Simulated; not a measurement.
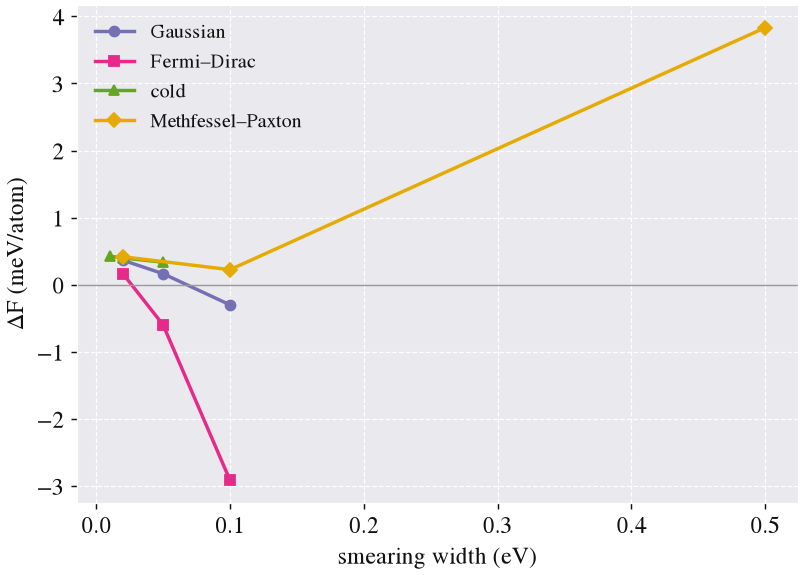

Free energy against smearing width for several smearing schemes.
- system: Te2Mo (P2_1/m, 6 atoms in the cell)
- method: unnamed code, DFT r2SCAN, scalar-relativistic, plane waves, PAW; cutoff 500 eV, 6×10×1 k-mesh
ΔF is counted from the tetrahedron result.

### How far does each scheme shift the free energy at its largest width?

Gaussian smearing: within 1 meV/atom of zero at 0.1 eV. Fermi–Dirac smearing: −2.9 meV/atom at 0.1 eV. Cold smearing: within 1 meV/atom of zero at 0.05 eV. Methfessel–Paxton smearing: 3.8 meV/atom at 0.5 eV.

Time and hardware: 13 timed runs behind this (r2SCAN single point) needed 73 s to 3.8 min of wall time each (median 79 s), on one thread of Intel Xeon 6975P-C (Granite Rapids) or Intel Xeon Platinum 8259CL (Skylake/Cascade Lake). Shared hosts; development build.
